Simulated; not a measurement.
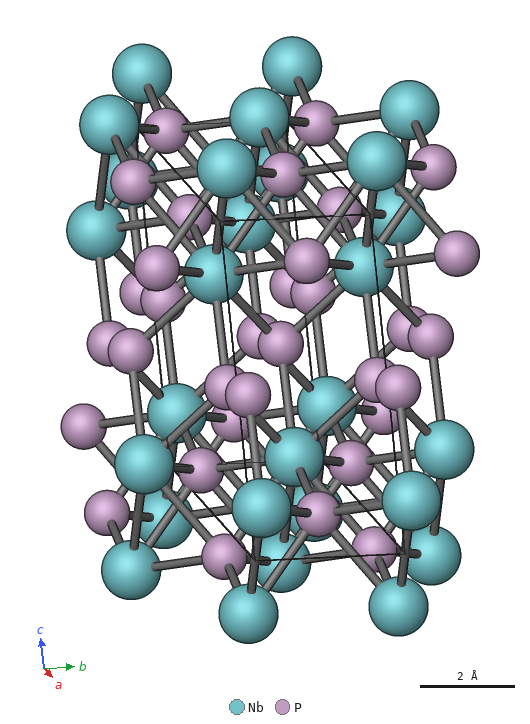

A ball-and-stick rendering, viewed slightly off an axis. One conventional unit cell is framed, with atoms on its boundary repeated. Atoms just outside the outline that bond to atoms inside are added.

NbP₂, space group C2/m (No. 12), a = 8.891 Å, b = 3.283 Å, c = 7.567 Å, α = 90.00°, β = 118.97°, γ = 90.00°. Starting structure: a structure listed in the Materials Project. Earlier steps of the study may have refined or changed the cell and positions. The program was used for an electronic-structure calculation on it.

This one geometry was computed with an electronic-structure code (DFT, plane waves, PAW) at four levels of theory: r2SCAN, PBE, PBEsol and PBE with spin-orbit coupling.

### Which level gives the highest pressure at this volume, and what does that say about its equilibrium volume?

Highest: r2SCAN (-0.4 GPa), PBE (0.0 GPa) and PBE with spin-orbit coupling (0.0 GPa), which points to the largest equilibrium volume. Lowest, with the smallest volume: PBEsol (-4.8 GPa). Levels within 0.5 GPa of each other can't be told apart.

### How does the band gap change with the level of theory?

All levels give a metal.

### Collect the results in a table.

| level | cutoff (eV) | k-mesh of the run's cell | gap (eV) | pressure (GPa) |
| --- | --- | --- | --- | --- |
| r2SCAN | 500 | 12×12×6 | metal | -0.4 |
| PBE | 420 | 12×12×6 | metal | 0.0 |
| PBEsol | 420 | 12×12×6 | metal | -4.8 |
| PBE with spin-orbit coupling | 420 | 12×12×6 | metal | 0.0 |

Gaps are taken on the k-mesh, the band path or extra points of each run.

Wall-clock times with 6 atoms in the input: PBEsol single point, 1.8 min; PBE single point, 1.8 min; PBE single point with spin-orbit coupling, 2.9 min; r2SCAN single point, 2.9 min. They ran on one thread of AMD EPYC 9R45 (Zen 5). Launch command: `dft run input.yaml --threads 1 --pin off --max-ram 2560MiB --backend cpu --events-out ev --progress --plain --runs-dir out`. The times give a sense of scale, and aren't a controlled comparison. The hosts were shared with other jobs. The program was a development build.
